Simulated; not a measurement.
**Nudged elastic band of Al$_{27}$N (part 2 of 2)**

Al$_{27}$N (defect cell, 28 atoms in the cell); DFT PBE, scalar-relativistic, plane waves, PAW, no spin polarisation; cutoff 420 eV, 3×3×3 k-mesh, Gaussian smearing of 0.1 eV. The structure derives from a Materials Project entry. It belongs to a series of runs on one base structure; here: climbing-image band for the jump of N by 2.04 A.

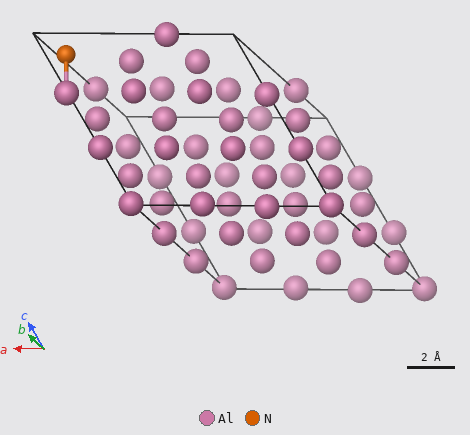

The structure as given in the input (ball-and-stick view of the cell of the calculation, seen at an oblique angle; bonded neighbours outside the cell are drawn too).

```
SCF converged after 5 iterations
Free energy (F): -14895.756909 eV
Harris-Foulkes:  -14895.756909 eV  (|F-HF|=3.36e-9)
Internal energy: -14895.691065 eV  (E = F + TS)
E sigma→0 (E₀):  -14895.723987 eV
Entropy (-TS):   -0.065843 eV (-2.352 meV/atom)
Fermi energy:    8.147027 eV
--- Per-component energies (eV) ---
  E_band       = 290.698135
  E_kinetic    = 754.947367
  E_local      = -130.158708  (includes V_loc(G=0)·N_el)
  E_nonlocal   = 325.274521
  E_hartree    = 160.817149
  E_xc         = -1136.107322
  E_vxc        = -862.526983  (∫ρ·V_xc dr)
  E_paw        = -12746.081710  (= ΣΔE_a)
  E_vpaw       = -118.473001  (= ΣTr[D̂ρ^β])
  E_aug_tail   = 0.000035  (compensation charges beyond the density's cutoff)
  E_ewald      = -2124.382396
  E_smearing   = -0.065843  (= −TS)
  E_closure    = 0.000000  (closes the sum)
  Σ components = -14895.756909   (vs F -14895.756909, Δ=0.00e0)
--- Forces (eV/Å), atoms counted from 1 ---
  atom   1  Al    -0.00252796     0.00001966    -0.00004949
  atom   2  Al     0.00003922     0.00145808     0.00003858
  atom   3  Al     0.00174307     0.00045224     0.00030898
  atom   4  Al     0.00002220     0.00010531     0.00147338
  atom   5  Al     0.00017853     0.00075294     0.00080657
  atom   6  Al    -0.00542844     0.00014459    -0.00023710
  atom   7  Al     0.00178402     0.00039588     0.00053726
  atom   8  Al    -0.00579569    -0.00039140     0.00041842
  atom   9  Al    -0.00001597     0.00537413     0.00555259
  atom  10  Al    -0.00008520     0.00074373     0.00079132
  atom  11  Al    -0.00001299    -0.00086328     0.00086084
  atom  12  Al     0.00176397    -0.00035794    -0.00051877
  atom  13  Al    -0.00001657     0.00089892    -0.00085659
  atom  14  Al     0.00005616    -0.00075571    -0.00075432
  atom  15  Al    -0.00179897     0.00042784     0.00060010
  atom  16  Al     0.00176204    -0.00048122    -0.00043140
  atom  17  Al    -0.00173305     0.00050360     0.00035069
  atom  18  Al    -0.00002181     0.00026412    -0.00018832
  atom  19  Al    -0.00019413    -0.00077671    -0.00077564
  atom  20  Al    -0.00003557    -0.00006101    -0.00143809
  atom  21  Al     0.00559986    -0.00038221     0.00046539
  atom  22  Al    -0.00005884    -0.00142455    -0.00011195
  atom  23  Al     0.00263322     0.00000536    -0.00005272
  atom  24  Al    -0.00172711    -0.00051557    -0.00037956
  atom  25  Al     0.00509836     0.00009279    -0.00013870
  atom  26  Al    -0.00171681    -0.00032159    -0.00054260
  atom  27  Al     0.00071883    -0.00590480    -0.00434362
  atom  28  N     -0.00022898     0.00059652    -0.00138615
  max |Σ_I F_I| component: 1.40e-6 eV/Å
--- Band table (eV; the first three rows and the last of 14) ---
  k-point 0: bands = ["-8.0046", "-2.7852", "-0.6568", "-0.3561", "-0.3324", "-0.1910", "-0.0320", "0.0253", "0.0864", "0.5015", "0.6241", "0.6958", "0.7992", "0.8785", "0.9082", "2.5474", "2.6303", "3.0977", "3.4743", "4.6047", "4.6799", "4.7119", "4.7296", "4.7388", "4.8128", "4.8208", "4.8337", "5.5158", "5.7052", "5.8869", "6.0647", "6.8425", "6.9136", "6.9422", "6.9972", "7.0098", "7.0416", "7.0785", "7.1295", "7.1485", "7.2349", "7.6396", "8.2150", "8.2537", "8.3786", "8.3807", "8.3962", "8.4610", "8.5115", "8.5183", "8.5357", "8.5370", "8.5407", "8.5512", "8.5519", "8.5777", "8.5902", "8.6084", "8.7118", "10.7243", "10.8329", "11.0162", "11.6734", "12.3746", "12.5120", "12.7335", "12.7421", "12.9088", "13.1191", "14.0689", "14.1232"]
  k-point 1: bands = ["-8.0031", "-2.5434", "-1.5802", "-0.6920", "-0.5198", "-0.2223", "-0.1295", "-0.1209", "0.1433", "0.6902", "0.8482", "1.2119", "1.5574", "2.0163", "2.2344", "2.3676", "2.4835", "2.5784", "3.3291", "3.4741", "3.7772", "4.0199", "4.7208", "4.7836", "4.9995", "5.0332", "5.0577", "5.0966", "5.4403", "5.5737", "5.6853", "5.7520", "5.9901", "6.0204", "6.0634", "6.6133", "6.7039", "7.0570", "7.3549", "7.3829", "7.4525", "7.6111", "7.6616", "7.9377", "8.1400", "8.4755", "8.8442", "9.1814", "9.2016", "9.2642", "9.9622", "10.0018", "10.0218", "10.0970", "10.1127", "10.1459", "10.2796", "10.2952", "10.3852", "10.7752", "11.0303", "11.0594", "11.1042", "11.2401", "11.5402", "11.6191", "11.7187", "12.3103", "12.3113", "12.4159", "12.5709"]
  k-point 2: bands = ["-8.0032", "-2.5172", "-1.5845", "-0.7959", "-0.5641", "-0.2002", "-0.1883", "-0.1726", "0.3504", "0.7217", "0.7973", "1.4423", "1.7084", "1.9013", "2.1224", "2.3736", "2.5191", "2.5699", "3.0074", "3.4657", "3.5922", "4.3109", "4.6494", "4.7780", "4.9696", "4.9904", "5.0365", "5.1288", "5.4392", "5.6482", "5.7236", "5.9190", "5.9587", "6.0041", "6.0650", "6.6099", "6.8211", "7.0483", "7.3905", "7.4076", "7.4833", "7.5019", "7.5430", "8.0149", "8.1710", "8.4535", "8.7598", "9.1528", "9.2987", "9.4566", "9.9281", "9.9906", "10.0080", "10.0977", "10.1191", "10.1544", "10.2256", "10.2760", "10.4737", "10.7391", "10.8659", "10.9544", "11.1097", "11.2456", "11.4733", "11.6387", "11.6671", "12.2035", "12.3104", "12.3651", "12.5688"]
  k-point 13: bands = ["-8.0021", "-2.1136", "-1.8892", "-1.4438", "-0.9952", "-0.5004", "0.2313", "0.4284", "0.6170", "0.7844", "1.2624", "1.3640", "1.7546", "2.2087", "2.4345", "2.5706", "3.0380", "3.2158", "3.2355", "3.3391", "3.3721", "3.3963", "3.9050", "3.9924", "4.0547", "4.1885", "4.5744", "4.9819", "5.0853", "5.3910", "5.7038", "5.7232", "5.9600", "5.9931", "6.1132", "6.9969", "7.0795", "7.2298", "7.8937", "7.9541", "8.0628", "8.1472", "8.3330", "8.3574", "8.4810", "8.7810", "8.8870", "9.0121", "9.0819", "9.3180", "9.3746", "9.6999", "9.8978", "9.9611", "10.0712", "10.3426", "10.3992", "10.4620", "10.8092", "11.0216", "11.0996", "11.3780", "11.5845", "11.7329", "11.7870", "12.0799", "12.2344", "12.3314", "12.5022", "12.5349", "12.5820"]
this run last wrote the band of iteration 6 to [file]
--- NEB band (7 images, 6 band iterations, 195 SCF iterations) ---
  forward barrier  = 1.094381 eV
  backward barrier = 1.094381 eV
  lagrangian_above_aufbau_ev (what the smearing adds, to first order; not taken off the barriers): saddle image -0.042702 eV, end points -0.066103 and -0.066103 eV
  climbing image's point = of an order that was not read
  energies are F+E_penalty+E_count in eV, relative to image 0
  image     s (Å)  Δ vs image 0  max|band force component| (eV/Å)
      0    0.0000      0.000000                                 —
      1    0.4394      0.175823                          3.222e-3
      2    0.8787      0.678227                          9.348e-3
  *   3    1.3181      1.094381                          5.905e-3
      4    1.7588      0.676186                          9.457e-3
      5    2.1995      0.173610                          3.027e-3
      6    2.6402      0.000000                                 —
  climbing-image geometry (image 3):
  cell:  # Å, volume = 445.6260 Å³
    - [-6.0624313821, -6.0624313821, 0.0]
    - [-6.0624313821, 0.0, -6.0624313821]
    - [0.0, -6.0624313821, -6.0624313821]
  atoms:
    - { symbol: Al, position: [0.6659005099132242, 0.6663607499899371, 0.666164607386386] }
    - { symbol: Al, position: [0.34059136904779785, 0.659104950257585, 0.6572540750609517] }
    - { symbol: Al, position: [0.006045885055949607, 0.6583373151929457, 0.6656528774608055] }
    - { symbol: Al, position: [0.6585835122638364, 0.341109388808974, 0.6572374376739821] }
    - { symbol: Al, position: [0.32413676537610037, 0.3246551399393881, 0.6702523830045665] }
    - { symbol: Al, position: [-0.01681760711168795, 0.3158321734636291, 0.6827805705032026] }
    - { symbol: Al, position: [0.6578662544067161, 0.006556209291624593, 0.6656469070832779] }
    - { symbol: Al, position: [0.3154008692966592, -0.016299701120036536, 0.682751398535602] }
    - { symbol: Al, position: [-0.00034662501267984647, 3.038363276280931e-5, 0.6218095799547931] }
    - { symbol: Al, position: [0.6750422685464685, 0.675558912549308, 0.3193464985796351] }
    - { symbol: Al, position: [0.3378221034158371, 0.661872374913484, 0.3324483508819142] }
    - { symbol: Al, position: [0.006045495552267466, 0.6583675457368157, 0.33452336568101704] }
    - { symbol: Al, position: [0.6613541847600967, 0.3383401059221706, 0.3324529626353215] }
    - { symbol: Al, position: [0.32413119071085855, 0.32465177558685504, 0.3455580498971061] }
    - { symbol: Al, position: [-0.006864041752631167, 0.3418277574772858, 0.33038371948597445] }
    - { symbol: Al, position: [0.6578581921792205, 0.006558207658681509, 0.3345341448634962] }
    - { symbol: Al, position: [0.341355721935423, -0.006351963984620651, 0.3303495733859594] }
    - { symbol: Al, position: [-0.00039229061864659576, 9.135209826321988e-5, 0.332448706551735] }
    - { symbol: Al, position: [0.6750366711790168, 0.6755558170903566, -0.005351694644618987] }
    - { symbol: Al, position: [0.3405804296445506, 0.659114471027286, 0.007645419836602496] }
    - { symbol: Al, position: [0.015986627214324423, 0.6843023866104798, -0.017837528325665097] }
    - { symbol: Al, position: [0.6585740189529175, 0.34111723294545054, 0.007667022198078521] }
    - { symbol: Al, position: [0.3333313155473896, 0.33380293339970935, -0.0012682173500768446] }
    - { symbol: Al, position: [-0.006863241752354532, 0.34185808766066966, -0.0007470225552029253] }
    - { symbol: Al, position: [0.6838488496288759, 0.016507751885737876, -0.017885758552604058] }
    - { symbol: Al, position: [0.34134721978858396, -0.006348672467842183, -0.0007611298850006289] }
    - { symbol: Al, position: [-0.0004126767432714104, 0.00015112580036281964, 0.04307463979261615] }
    - { symbol: N, position: [0.9995339115251567, 1.0001705247327375, 0.8324435763601447] }
```

### The last band as extended XYZ (Å, eV, eV/Å)
```
28
Lattice="-6.0624 -6.0624 0.0000 -6.0624 0.0000 -6.0624 0.0000 -6.0624 -6.0624" Properties=species:S:1:pos:R:3:forces:R:3 image=0 energy=-14896.85129
Al   -8.0746   -8.0769   -8.0769   -0.0047   0.0017   0.0056
Al   -6.0487   -6.0527   -8.0513    0.0063   0.0055   0.0038
Al   -4.0362   -4.0417   -8.0505   -0.0050   0.0000   0.0008
Al   -6.0462   -8.0481   -6.0531   -0.0068  -0.0015  -0.0012
Al   -4.0397   -6.0501   -6.0490    0.0078  -0.0007  -0.0126
Al   -2.0401   -4.0427   -6.0531    0.0015   0.0049   0.0020
Al   -4.0362   -8.0487   -4.0423    0.0008   0.0001   0.0036
Al   -2.0387   -6.0527   -4.0408   -0.0031   0.0031  -0.0045
Al   -0.0621   -3.9640   -3.9664    0.0112  -0.0108  -0.0080
Al   -8.0445   -6.0496   -6.0517   -0.0033  -0.0110  -0.0090
Al   -6.0478   -4.0413   -6.0475    0.0038  -0.0033  -0.0157
Al   -4.0398   -2.0457   -6.0500    0.0152   0.0040  -0.0150
Al   -6.0468   -6.0473   -4.0422    0.0032  -0.0055  -0.0042
Al   -4.0417   -4.0417   -4.0416    0.0123  -0.0025  -0.0040
Al   -2.0084   -2.0155   -4.0686   -0.0094  -0.0005   0.0022
Al   -4.0374   -6.0504   -2.0440    0.0070  -0.0089   0.0028
Al   -2.0106   -4.0673   -2.0173   -0.0015   0.0092   0.0056
Al    0.0414   -2.0151   -2.0190   -0.0045  -0.0025   0.0112
Al   -8.0476   -4.0389   -4.0402    0.0019   0.0004   0.0007
Al   -6.0496   -2.0417   -4.0400   -0.0003  -0.0018  -0.0001
Al   -3.9605   -0.0678   -3.9717   -0.0038   0.0108   0.0128
Al   -6.0494   -4.0388   -2.0417   -0.0012   0.0002  -0.0013
Al   -4.0616   -2.0155   -2.0188    0.0089   0.0077   0.0095
Al   -2.0089    0.0364   -2.0190   -0.0119  -0.0095   0.0123
Al   -3.9601   -3.9636   -0.0662   -0.0002   0.0031  -0.0022
Al   -2.0092   -2.0155    0.0340   -0.0076   0.0059  -0.0082
Al   -0.0581   -0.0676   -0.0658   -0.0066   0.0107   0.0014
N   -11.1047  -11.1062  -11.1106   -0.0098  -0.0083   0.0118
28
Lattice="-6.0624 -6.0624 0.0000 -6.0624 0.0000 -6.0624 0.0000 -6.0624 -6.0624" Properties=species:S:1:pos:R:3:forces:R:3 image=3 energy=-14895.75691
Al   -8.0767   -8.0756   -8.0783   -0.0025   0.0000   0.0000
Al   -6.0606   -6.0494   -7.9803    0.0000   0.0015   0.0000
Al   -4.0278   -4.0721   -8.0266    0.0017   0.0005   0.0003
Al   -6.0606   -7.9771   -6.0524    0.0000   0.0001   0.0015
Al   -3.9333   -6.0284   -6.0316    0.0002   0.0008   0.0008
Al   -1.8128   -4.0374   -6.0540   -0.0054   0.0001  -0.0002
Al   -4.0280   -8.0237   -4.0752    0.0018   0.0004   0.0005
Al   -1.8133   -6.0512   -4.0403   -0.0058  -0.0004   0.0004
Al    0.0019   -3.7676   -3.7699    0.0000   0.0054   0.0056
Al   -8.1879   -6.0284   -6.0315   -0.0001   0.0007   0.0008
Al   -6.0606   -4.0635   -6.0280    0.0000  -0.0009   0.0009
Al   -4.0280   -2.0647   -6.0193    0.0018  -0.0004  -0.0005
Al   -6.0606   -6.0249   -4.0666    0.0000   0.0009  -0.0009
Al   -3.9332   -4.0599   -4.0631    0.0001  -0.0008  -0.0008
Al   -2.0307   -1.9613   -4.0752   -0.0018   0.0004   0.0006
Al   -4.0280   -6.0163   -2.0678    0.0018  -0.0005  -0.0004
Al   -2.0309   -4.0722   -1.9642   -0.0017   0.0005   0.0004
Al    0.0018   -2.0131   -2.0160    0.0000   0.0003  -0.0002
Al   -8.1879   -4.0599   -4.0631   -0.0002  -0.0008  -0.0008
Al   -6.0606   -2.1111   -4.0422    0.0000  -0.0001  -0.0014
Al   -4.2455    0.0112   -4.0404    0.0056  -0.0004   0.0005
Al   -6.0606   -4.0390   -2.1145   -0.0001  -0.0014  -0.0001
Al   -4.0445   -2.0131   -2.0160    0.0026   0.0000  -0.0001
Al   -2.0309    0.0461   -2.0680   -0.0017  -0.0005  -0.0004
Al   -4.2459   -4.0374    0.0084    0.0051   0.0001  -0.0001
Al   -2.0309   -2.0648    0.0431   -0.0017  -0.0003  -0.0005
Al    0.0016   -0.2586   -0.2621    0.0007  -0.0059  -0.0043
N   -12.1231  -11.1062  -11.1101   -0.0002   0.0006  -0.0014
28
Lattice="-6.0624 -6.0624 0.0000 -6.0624 0.0000 -6.0624 0.0000 -6.0624 -6.0624" Properties=species:S:1:pos:R:3:forces:R:3 image=6 energy=-14896.85129
Al   -8.0576   -8.0731   -8.0797   -0.0092  -0.0015   0.0056
Al   -6.0722   -6.0487   -8.0513   -0.0055   0.0063   0.0038
Al   -4.0469   -4.0616   -8.0812   -0.0077   0.0089   0.0095
Al   -6.0752   -8.0445   -6.0517    0.0110  -0.0033  -0.0090
Al   -4.0768   -6.0462   -6.0531    0.0015  -0.0068  -0.0012
Al   -2.0988   -3.9601   -6.1286   -0.0031  -0.0002  -0.0022
Al   -4.0469   -8.0709   -4.0686    0.0005  -0.0094   0.0022
Al   -2.0984   -6.1246   -3.9664    0.0108   0.0112  -0.0080
Al    0.0678   -3.9605   -3.9717   -0.0108  -0.0038   0.0128
Al   -8.0835   -6.0478   -6.0475    0.0033   0.0038  -0.0157
Al   -6.0748   -4.0397   -6.0490    0.0007   0.0078  -0.0126
Al   -4.0470   -2.0092   -6.0284   -0.0059  -0.0076  -0.0082
Al   -6.0775   -6.0468   -4.0422    0.0055   0.0032  -0.0042
Al   -4.0761   -4.0362   -4.0423   -0.0001   0.0008   0.0036
Al   -2.0235   -1.9852   -4.0402   -0.0004   0.0019   0.0007
Al   -4.0474   -6.0210   -2.0190    0.0025  -0.0045   0.0112
Al   -2.0207   -4.0362   -1.9881    0.0000  -0.0050   0.0008
Al   -0.0364   -2.0089   -2.0190    0.0095  -0.0119   0.0123
Al   -8.0831   -4.0417   -4.0416    0.0025   0.0123  -0.0040
Al   -6.0722   -2.0387   -4.0408   -0.0031  -0.0031  -0.0045
Al   -4.0207    0.0128   -4.0400    0.0018  -0.0003  -0.0001
Al   -6.0745   -4.0374   -2.0440    0.0089   0.0070   0.0028
Al   -4.0479   -2.0122   -2.0145   -0.0017  -0.0047   0.0056
Al   -2.0236    0.0130   -2.0417   -0.0002  -0.0012  -0.0013
Al   -4.0167   -4.0398    0.0124   -0.0040   0.0152  -0.0150
Al   -2.0198   -2.0401    0.0093   -0.0049   0.0015   0.0020
Al    0.0676   -0.0581   -0.0658   -0.0107  -0.0066   0.0014
N   -13.1435  -11.1047  -11.1106    0.0083  -0.0098   0.0118
```

### Results in brief

| quantity | value |
| --- | --- |
| outcome | converged |
| highest image above the start | 1.094 eV |
| highest image above the end | 1.094 eV |
| electrons treated | 86 |
| wall time | 8.6 min (CPU time 23 min) |
| peak memory | 2.9 GiB |

### Remarks

Whether the highest image is a saddle point, and of what order, was not checked.

Hardware used: 4 threads of Arm Neoverse V1. The host was shared, and the program was a development build.
